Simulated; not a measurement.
System: YCuAs₂.

Space group P4/nmm.

```
Y Cu As
1.0
     3.88800    0.00000    0.00000
     0.00000    3.88800    0.00000
     0.00000    0.00000    9.88100
Y Cu As
2 2 4
Direct
  0.50000 0.00000 0.23757
  0.00000 0.50000 0.76243
  0.00000 0.00000 0.50000
  0.50000 0.50000 0.50000
  0.00000 0.00000 0.00000
  0.50000 0.50000 0.00000
  0.00000 0.50000 0.33914
  0.50000 0.00000 0.66086
```

Theory: DFT PBE, scalar-relativistic, plane waves, PAW.

Question: Which states lie at the band edges, or at the Fermi level if it is a metal?

Answer: The calculation finds no gap at the Fermi level. The states at the Fermi level: As 4p (65 %), Y 4d (15 %) and Cu 3d (10 %) by Löwdin projection on a minimal orbital set; in space As about 70 %, Cu about 15 % and Y about 15 %.

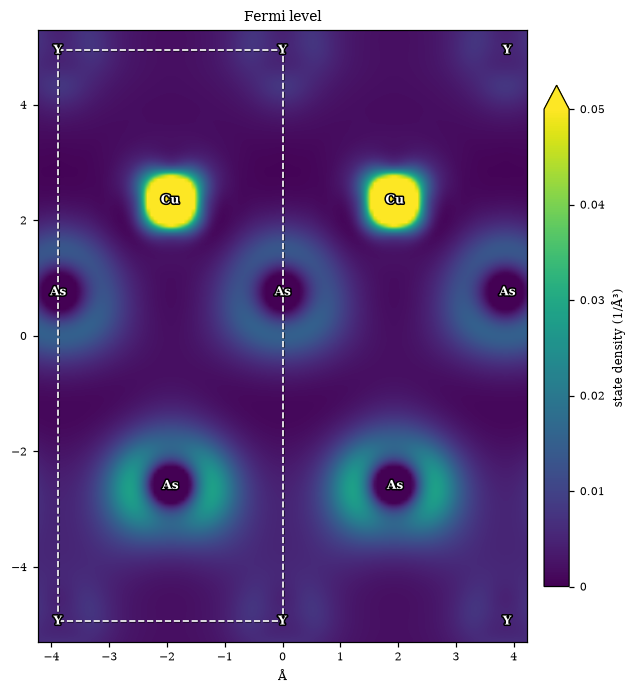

Computed densities of these states (window −0.25 to +0.25 eV about the Fermi level) on the (010) plane of the conventional cell.

Core electrons are frozen (PAW), so the fields are smoothed inside the atomic spheres.

Time and hardware: of two timed runs behind this (inputs of 8 atoms), the shorter took 48 s of wall time and the longer 84 s, on 2 threads of Arm Neoverse N1. The hosts were shared with other jobs. The program was a development build.
